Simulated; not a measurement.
InSb

The calculation's input:

```
crystal:
  lattice:
    - [3.041463, 0.0, 0.0]
    - [0.0, 6.14685, 0.0]
    - [0.0, 0.0, 3.139417]
  atoms:
    - { symbol: In, position: [0.0, 0.0, 0.997523] }
    - { symbol: Sb, position: [0.0, 0.5, 0.252477] }
basis:
  ecutwfc: 420
kpoints:
  mp_grid: { grid: [14, 8, 14] }
hamiltonian:
  xc: pbesol
  pseudopotentials: { kind: paw, paw: { folder: soft_1 } }
scf:
  occupations: { method: gaussian, width: 0.1 }
output:
  forces: true
  stress: true
  eigenvalues: true
  write_density: true
  write_potential: true
  elf: true
  volumetric_format: npy
relax:
  adjacent_minimum: "off"
  f_tol: 0.005
  max_steps: 80
  cell: { stress_tol: 0.05 }
```

Launched as:

```sh
dft run input.yaml --threads 4 --pin off --max-ram 8192MiB --backend cpu --events-out ev --progress --plain --runs-dir out
```

Below, planes, directions and counts refer to the conventional cell (a = 3.02 Å, b = 3.20 Å, c = 5.59 Å, α = 90.00°, β = 90.00°, γ = 90.00°).

The fields are those of the run's last geometry, not of the input's.

Space group Pmmm; a cell that goes back to a database of computed crystals (as listed there, or changed since), not necessarily the ambient phase; PAW files of the earlier set (soft_1).

These are results of DFT PBEsol, scalar-relativistic, plane waves, PAW, not measurements.

### What will maps of the valence pseudo-density and electron localisation function show?

In–In (3.02 Å): the density is about 0.23 e/Å³ at the midpoint; the ELF is about 0.45 at the midpoint.
Sb–Sb (3.02 Å): the density is about 0.28 e/Å³ at the midpoint; the ELF reaches about 0.55 near the midpoint.
In–Sb (3.22 Å): ρ at the midpoint is about 0.18 e/Å³; the ELF is about 0.35 at the midpoint (no shared electron pair shows on this line).

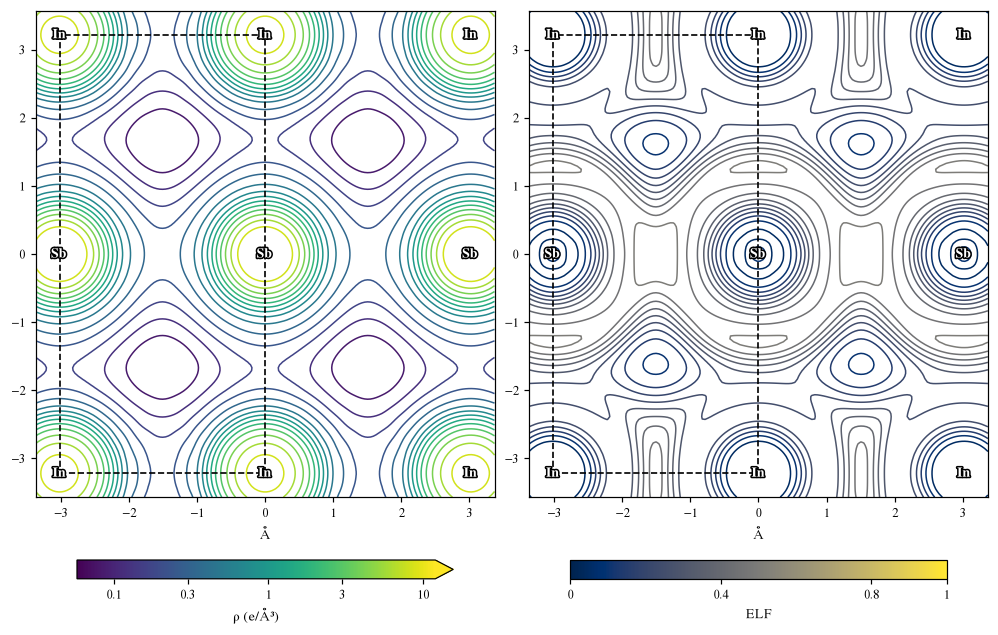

Computed valence pseudo-density and electron localisation function on the (011̄) plane of the conventional cell, in this order. 

The density is the valence pseudo-density of a PAW calculation; it isn't the true density close to the nuclei.

Time and hardware: a run of the PBEsol cell relaxation behind this (2 atoms in its input) took 87 s of wall time on 4 threads of Arm Neoverse V2, with a peak memory of 0.67 GiB. The host was shared, so the time is rough. The program was a development build.
